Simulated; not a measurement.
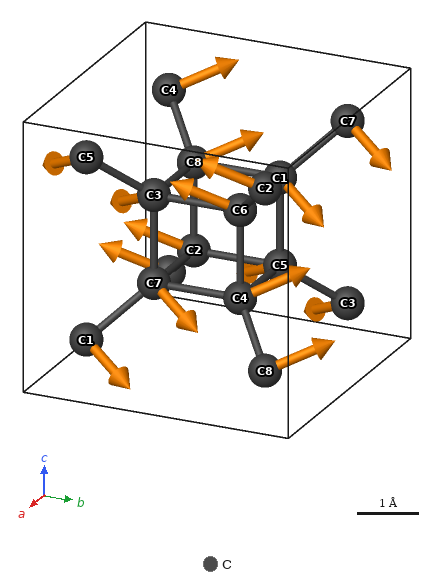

The lowest optical mode of a crystal of C, space group Im-3m (No. 229), at the zone centre. The orange arrows give the relative displacements of the atoms. A ball-and-stick model of the conventional cell (2 times the calculation's cell), seen from a free direction. Lengths and directions refer to the drawn axes.

Theory: DFT LDA, scalar-relativistic, plane waves, PAW. (plane-wave cutoff 420 eV; k-point mesh 8 × 8 × 8; occupations gaussian; smearing width 0.05 eV; no spin polarisation)

Frequencies are those without the non-analytic (LO–TO) term.

**Is the structure stable against all modes at this point?**

Yes: this softest mode has a real frequency, and so have all others here. That speaks for this wave vector alone: the rest of the zone wasn't checked in this run. This is the E_u mode (doubly degenerate; one member of the set is drawn) at 697 cm⁻¹, the lowest optical level, silent by symmetry (neither infrared- nor Raman-active). Atoms of one kind move against one another, with no net shift of their sublattice; the C–C bond lengths don't change to first order, so for these it is a bending, tilting or sliding motion.

Time and hardware: a run of the LDA phonon calculation behind this took 38 s of wall time on 2 threads of Intel Xeon at 2.5 GHz (Skylake/Cascade Lake), with a peak memory of 0.52 GiB. The command was `dft run input.yaml --threads 2 --pin off --max-ram 5120MiB --backend cpu --events-out ev --progress --plain --runs-dir out`. The host was shared with other jobs. The program was a development build.
